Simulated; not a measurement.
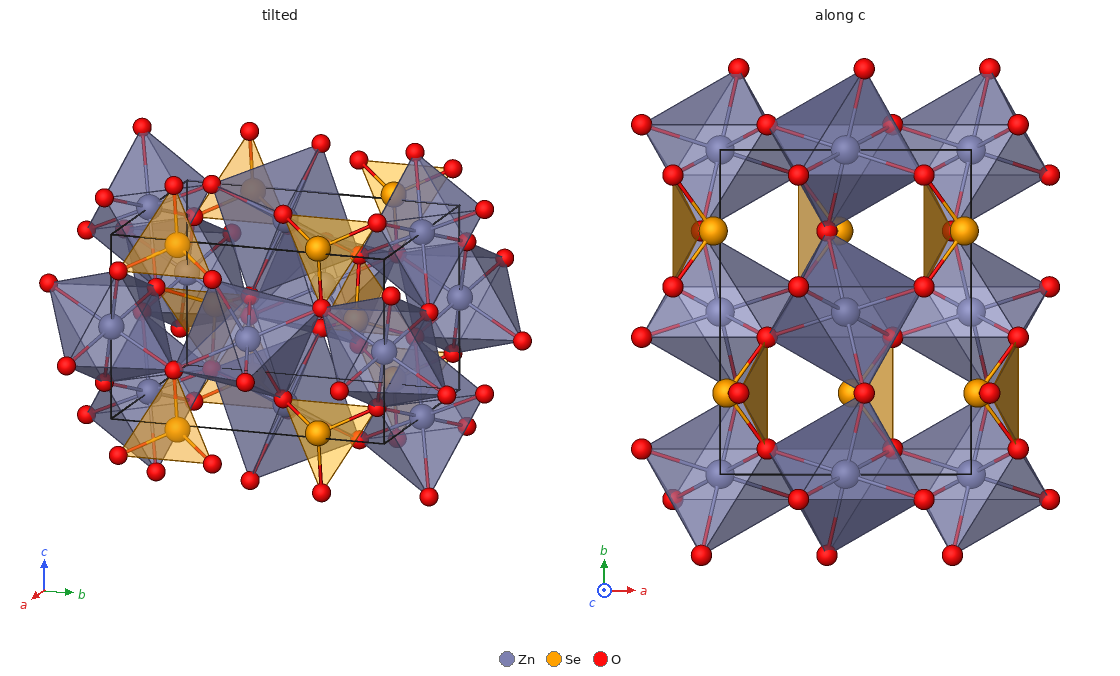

Shown here is a polyhedral view of the crystal, taken slightly off an axis and along the c axis. The simulation cell is outlined; an atom on or near a face, edge or corner is repeated at each equivalent position. Some neighbours outside the box are added.

Input for the calculation:
```yaml
crystal:
  lattice:
    - [5.9290782396, 0.0, 0.0]
    - [0.0, 7.6598111049, 0.0]
    - [0.0, 0.0, 5.0459326838]
  atoms:
    - { symbol: Zn, position: [0.0, 0.5, 0.5] }
    - { symbol: Zn, position: [0.5, 0.5, 0.0] }
    - { symbol: Zn, position: [0.5, 0.0, 0.0] }
    - { symbol: Zn, position: [0.0, 0.0, 0.5] }
    - { symbol: Se, position: [0.9729044312, 0.75, 0.016031691] }
    - { symbol: Se, position: [0.5270955688, 0.25, 0.516031691] }
    - { symbol: Se, position: [0.4729044312, 0.75, 0.483968309] }
    - { symbol: Se, position: [0.0270955688, 0.25, 0.983968309] }
    - { symbol: O, position: [0.1877697814, 0.4223228488, 0.8678915843] }
    - { symbol: O, position: [0.3122302186, 0.5776771512, 0.3678915843] }
    - { symbol: O, position: [0.6877697814, 0.0776771512, 0.6321084157] }
    - { symbol: O, position: [0.8122302186, 0.9223228488, 0.1321084157] }
    - { symbol: O, position: [0.8122302186, 0.5776771512, 0.1321084157] }
    - { symbol: O, position: [0.6877697814, 0.4223228488, 0.6321084157] }
    - { symbol: O, position: [0.3122302186, 0.9223228488, 0.3678915843] }
    - { symbol: O, position: [0.1877697814, 0.0776771512, 0.8678915843] }
    - { symbol: O, position: [0.0742832389, 0.25, 0.3203023488] }
    - { symbol: O, position: [0.4257167611, 0.75, 0.8203023488] }
    - { symbol: O, position: [0.5742832389, 0.25, 0.1796976512] }
    - { symbol: O, position: [0.9257167611, 0.75, 0.6796976512] }
kpoints:
  mp_grid: { grid: [4, 4, 6] }
  band_path:
    path:
      - [0.0, 0.0, 0.0]
      - [0.5, 0.0, 0.0]
      - [0.5, 0.5, 0.0]
      - [0.0, 0.5, 0.0]
      - [0.0, 0.0, 0.5]
      - [0.5, 0.0, 0.5]
      - [0.5, 0.5, 0.5]
      - [0.0, 0.5, 0.5]
      - [0.0, 0.489583, 0.0]
      - [0.25, 0.0, 0.0]
      - [0.2, 0.0, 0.0]
    npoints: 1
hamiltonian:
  xc: r2scan
scf:
  occupations: { method: fixed }
  n_extra_bands: 9
output:
  forces: true
  stress: true
  eigenvalues: true
```

Computed with an electronic-structure code, DFT, r2SCAN, plane waves, PAW. Settings: a basis cut at 500 eV, 4×4×6 k-points, no spin polarisation.

Q: Does it come out as a metal, or with a gap?

A: An insulator at this level, with a gap of 4.19 eV, indirect; the smallest direct gap is 4.39 eV.

Q: How far is the cell from zero pressure?

A: The computed pressure is 0.0 GPa, close to zero.

The initial geometry was a structure listed in the Materials Project. Earlier steps of the study may have refined or changed the cell and positions. It was run through an electronic-structure code as a DFT input.

Cost: the r2SCAN single point behind this (20 atoms in its input) took 14 s of wall time on one NVIDIA H100 GPU, with 2 threads of AMD EPYC 7R13 (Zen 3). The host was shared, so the time is rough. The program was a development build.
